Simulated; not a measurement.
# C: one change and its effect

System: C (8 atoms in the cell).
Method of the first run: DFT r2SCAN, scalar-relativistic, plane waves, PAW, no spin polarisation.

The structure derives from an entry of the Crystallography Open Database. Text and figures count atoms from 1; the logs count them from 0 in places.

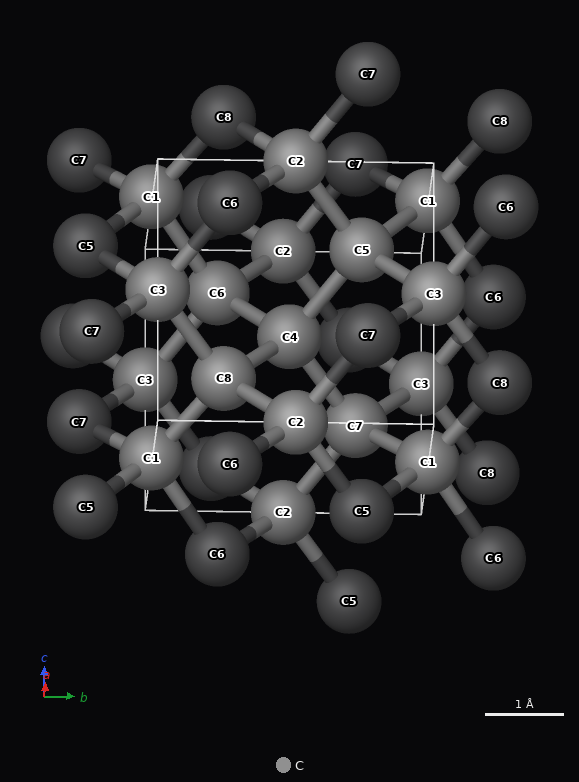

Figure 1. The structure as given in the input (ball-and-stick view of the cell of the calculation, seen at an oblique angle; neighbours outside the cell are drawn fainter; atoms are numbered from 1 in the order of the input). An atom can appear more than once, as a periodic image. Near neighbours in the periodic cell (some may lie outside the picture): C has 4 C at 1.49 to 1.60 Å.

The input, the first run:
```yaml
crystal:
  lattice:
    - [3.5602834153, 0.0, 0.0]
    - [0.0, -3.5602834153, 0.0]
    - [0.0, 0.0, -3.5602834153]
  atoms:
    - { symbol: C, position: [0.5, 0.0, 0.0280876516] }
    - { symbol: C, position: [0.0, 0.5, 0.0] }
    - { symbol: C, position: [0.0, 0.0, 0.5] }
    - { symbol: C, position: [0.5, 0.5, 0.5] }
    - { symbol: C, position: [0.75, 0.75, 0.75] }
    - { symbol: C, position: [0.25, 0.25, 0.75] }
    - { symbol: C, position: [0.25, 0.75, 0.25] }
    - { symbol: C, position: [0.75, 0.25, 0.25] }
basis:
  ecutwfc: 500
kpoints:
  mp_grid: { grid: [6, 6, 6] }
hamiltonian:
  xc: r2scan
scf:
  occupations: { method: gaussian, width: 0.05 }
output:
  forces: true
  stress: true
  eigenvalues: true
```

Command:
```bash
dft run input.yaml --threads 1 --pin off --max-ram 2560MiB --backend cpu --events-out ev --progress --plain --runs-dir out
```

Hardware: 1 thread of Intel Xeon (Granite Rapids), 192 GiB of memory available, shared host.

Output, shortened to warnings, some set-up lines, iterations and results (the first run):
```
Basis set: ecut = 500 eV, 1189 PW (Γ), exchange–correlation on 108×108×108 points (64 copies of the dense FFT grid, shifted against one another)
Symmetry: 4 space group operations
k-points: 52 of 216 (time reversal used)
Initial density: superposition of atomic densities (neutral atoms: chi_scale 0, normalization atom), corrected by the library's trained network
[...]
SCF iter   1: F=—  HF=-2011.991739 eV  |F-HF|=—  |Δ(HF+E_count)|=         —  Δρ=8.95e-3  dr2=9.94e-3  dr2_τ=1.55e0  ethr=1.77e-3  ⟨swp⟩=5.7  Hψ=6251  notcnv=0  defer=11
SCF iter   2: F=—  HF=-2012.216308 eV  |F-HF|=—  |Δ(HF+E_count)|=   2.25e-1  Δρ=6.19e-3  dr2=4.86e-3  dr2_τ=2.68e-4  ethr=3.11e-5  ⟨swp⟩=2.0  Hψ=2758  notcnv=0  defer=154
SCF iter   3: F=—  HF=-2012.216162 eV  |F-HF|=—  |Δ(HF+E_count)|=   1.46e-4  Δρ=2.04e-3  dr2=5.89e-4  dr2_τ=1.10e-4  ethr=1.52e-5  ⟨swp⟩=2.6  Hψ=1981  notcnv=0  defer=102
SCF iter   4: F=—  HF=-2012.216294 eV  |F-HF|=—  |Δ(HF+E_count)|=   1.31e-4  Δρ=4.53e-4  dr2=3.14e-5  dr2_τ=1.58e-6  ethr=1.84e-6  ⟨swp⟩=2.0  Hψ=1886  notcnv=0  defer=102
SCF iter   5: F=—  HF=-2012.216296 eV  |F-HF|=—  |Δ(HF+E_count)|=   2.91e-6  Δρ=3.12e-5  dr2=3.05e-7  dr2_τ=5.13e-8  ethr=9.81e-8  ⟨swp⟩=2.6  Hψ=1978  notcnv=0  defer=102
SCF iter   6: F=-2012.216296 eV  HF=-2012.216296 eV  |F-HF|=7.05e-9  |Δ(HF+E_count)|=   7.14e-8  Δρ=7.99e-6  dr2=1.47e-8  dr2_τ=3.16e-9  ethr=3.13e-10  ⟨swp⟩=9.2  Hψ=5545  …
SCF 1 converged in 6 iterations: F = -2012.216296 eV  dr2 = 1.47e-8
SCF converged after 6 iterations
Free energy (F): -2012.216296 eV
Harris-Foulkes:  -2012.216296 eV  (|F-HF|=7.05e-9)
Internal energy: -2012.216296 eV  (E = F + TS)
E sigma→0 (E₀):  -2012.216296 eV
Fermi energy:    15.756654 eV
--- Per-component energies (eV) ---
  E_band       = 122.974251
  E_kinetic    = 738.344459
  E_local      = -484.293848  (includes V_loc(G=0)·N_el)
  E_nonlocal   = 210.515215
  E_hartree    = 106.813244
  E_xc         = -383.869651
  E_vxc        = -530.481112  (∫ρ·V_xc dr)
  E_paw        = -805.902036  (= ΣΔE_a)
  E_vpaw       = -52.735269  (= ΣTr[D̂ρ^β])
  E_aug_tail   = 0.000034  (compensation charges beyond the density's cutoff)
  E_vtau       = 27.999835  (kinetic-family band-sum trace: ∫τ·v_τ [+ j·A + Jᵃ·Aᵃ] dr)
  E_ewald      = -1393.625523
  E_core_change = -0.198190  (= ΣΔE_core)
  E_smearing   = -0.000000  (= −TS)
  E_closure    = 0.000000  (closes the sum)
  Σ components = -2012.216296   (vs F -2012.216296, Δ=0.00e0)
--- Forces (eV/Å), atoms counted from 1 ---
  atom   1  C     -0.00000000     0.00000000     4.57207211
  atom   2  C     -0.00000000     0.00000000     0.63144239
  atom   3  C     -0.00000000     0.00000000    -0.68686975
  atom   4  C     -0.00000000     0.00000000    -0.68686975
  atom   5  C     -0.19252656    -0.19252656    -0.86351842
  atom   6  C      0.19252656     0.19252656    -0.86351842
  atom   7  C     -0.38321865     0.38321865    -1.05137072
  atom   8  C      0.38321865    -0.38321865    -1.05137072
  max |Σ_I F_I| component: 3.28e-6 eV/Å
--- Stress (GPa, compression-positive) ---
        1.406958      -0.867089       0.000000
       -0.867089       1.406958       0.000000
        0.000000       0.000000       0.425699
  P = ⅓ Tr σ = 1.0799 GPa (10.799 kbar)
```

The second run used a changed input.

The two runs side by side:

| quantity | the first run | the second run |
| --- | --- | --- |
| outcome | converged | converged |
| free energy per atom (eV) | −251.5270 | −251.5396 |
| gap on the mesh (eV) | 3.92 | 4.05 |
| pressure (GPa) | 1.08 | 0.61 |
| largest force (eV/Å) | 4.572 | 3.442 |
| SCF iterations | 6 | 6 |
| irreducible k-points | 52 | 52 |
| plane waves at Γ | 1189 | 1189 |
| wall time (shared host) | 5.4 s | 5.4 s |

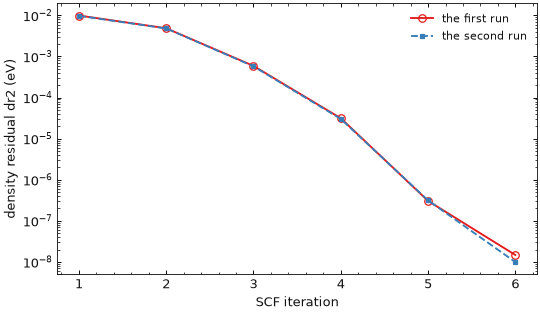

Figure 2. Convergence of the two runs: density residual dr2 against the SCF iteration. The first run takes 6 iterations in all, and the second run takes 6.

Which change of the input explains these differences?

The change (lines with − go, lines with + come):
```diff
-    - { symbol: C, position: [0.5, 0.0, 0.0280876516] }
+    - { symbol: C, position: [0.5, 0.0, -0.0210657387] }
```

With the same functional and potentials, the second run lies 12.5 meV per atom lower. The gap on the mesh goes from 3.92 to 4.05 eV. The pressure goes from 1.08 to 0.61 GPa. The largest force goes from 4.572 to 3.442 eV/Å. The number of SCF iterations is the same.

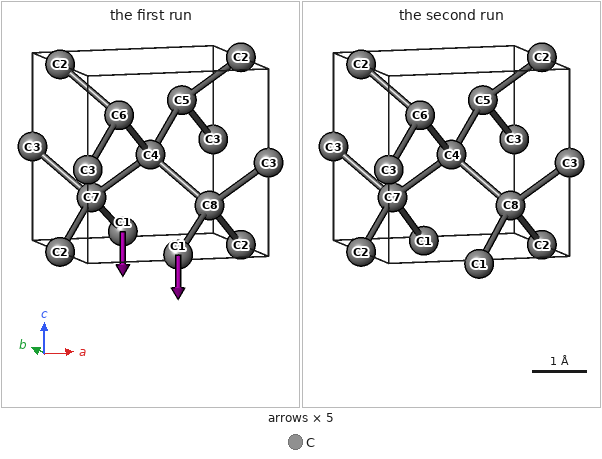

Figure 3. The two input geometries at one scale (ball-and-stick view of the cell of the calculation, seen slightly off an axis). The pink arrows on the first give the shifts of the atoms relative to the cell, magnified 5 times. The atom that moves furthest is C1 (0.18 Å). The cell doesn't change. Among the contacts that change: C1–C5 1.601 → 1.500 Å, C1–C7 1.486 → 1.586 Å.

Output, shortened to warnings, some set-up lines, iterations and results (the second run):
```
Basis set: ecut = 500 eV, 1189 PW (Γ), exchange–correlation on 108×108×108 points (64 copies of the dense FFT grid, shifted against one another)
Symmetry: 4 space group operations
k-points: 52 of 216 (time reversal used)
Initial density: superposition of atomic densities (neutral atoms: chi_scale 0, normalization atom), corrected by the library's trained network
[...]
SCF iter   1: F=—  HF=-2012.091638 eV  |F-HF|=—  |Δ(HF+E_count)|=         —  Δρ=8.92e-3  dr2=9.75e-3  dr2_τ=1.55e0  ethr=1.77e-3  ⟨swp⟩=5.6  Hψ=6223  notcnv=0  defer=11
SCF iter   2: F=—  HF=-2012.316520 eV  |F-HF|=—  |Δ(HF+E_count)|=   2.25e-1  Δρ=6.17e-3  dr2=4.82e-3  dr2_τ=2.66e-4  ethr=3.05e-5  ⟨swp⟩=2.0  Hψ=2754  notcnv=0  defer=158
SCF iter   3: F=—  HF=-2012.316367 eV  |F-HF|=—  |Δ(HF+E_count)|=   1.53e-4  Δρ=2.02e-3  dr2=5.75e-4  dr2_τ=1.09e-4  ethr=1.51e-5  ⟨swp⟩=2.6  Hψ=1968  notcnv=0  defer=106
SCF iter   4: F=—  HF=-2012.316499 eV  |F-HF|=—  |Δ(HF+E_count)|=   1.32e-4  Δρ=4.44e-4  dr2=3.02e-5  dr2_τ=1.49e-6  ethr=1.80e-6  ⟨swp⟩=2.0  Hψ=1880  notcnv=0  defer=106
SCF iter   5: F=—  HF=-2012.316498 eV  |F-HF|=—  |Δ(HF+E_count)|=   4.21e-7  Δρ=3.54e-5  dr2=3.14e-7  dr2_τ=2.81e-8  ethr=9.44e-8  ⟨swp⟩=2.5  Hψ=1969  notcnv=0  defer=106
SCF iter   6: F=-2012.316498 eV  HF=-2012.316498 eV  |F-HF|=5.38e-9  |Δ(HF+E_count)|=   7.55e-8  Δρ=6.53e-6  dr2=9.90e-9  dr2_τ=2.57e-9  ethr=3.13e-10  ⟨swp⟩=9.1  Hψ=5532  …
SCF 1 converged in 6 iterations: F = -2012.316498 eV  dr2 = 9.90e-9
SCF converged after 6 iterations
Free energy (F): -2012.316498 eV
Harris-Foulkes:  -2012.316498 eV  (|F-HF|=5.38e-9)
Internal energy: -2012.316498 eV  (E = F + TS)
E sigma→0 (E₀):  -2012.316498 eV
Fermi energy:    15.717545 eV
--- Per-component energies (eV) ---
  E_band       = 123.035127
  E_kinetic    = 738.228349
  E_local      = -483.734320  (includes V_loc(G=0)·N_el)
  E_nonlocal   = 210.442755
  E_hartree    = 106.643196
  E_xc         = -383.859281
  E_vxc        = -530.460699  (∫ρ·V_xc dr)
  E_paw        = -805.889085  (= ΣΔE_a)
  E_vpaw       = -52.720941  (= ΣTr[D̂ρ^β])
  E_aug_tail   = 0.000034  (compensation charges beyond the density's cutoff)
  E_vtau       = 27.994851  (kinetic-family band-sum trace: ∫τ·v_τ [+ j·A + Jᵃ·Aᵃ] dr)
  E_ewald      = -1393.949956
  E_core_change = -0.198190  (= ΣΔE_core)
  E_smearing   = -0.000000  (= −TS)
  E_closure    = 0.000000  (closes the sum)
  Σ components = -2012.316498   (vs F -2012.316498, Δ=0.00e0)
--- Forces (eV/Å), atoms counted from 1 ---
  atom   1  C     -0.00000000     0.00000000    -3.44196534
  atom   2  C     -0.00000000     0.00000000    -0.47454991
  atom   3  C     -0.00000000     0.00000000     0.51513840
  atom   4  C     -0.00000000     0.00000000     0.51513840
  atom   5  C      0.26846026     0.26846026     0.77477549
  atom   6  C     -0.26846026    -0.26846026     0.77477549
  atom   7  C      0.16090477    -0.16090477     0.66834899
  atom   8  C     -0.16090477     0.16090477     0.66834899
  max |Σ_I F_I| component: 1.05e-5 eV/Å
--- Stress (GPa, compression-positive) ---
        0.796347       0.622041       0.000000
        0.622041       0.796347       0.000000
        0.000000       0.000000       0.244830
  P = ⅓ Tr σ = 0.6125 GPa (6.125 kbar)
```
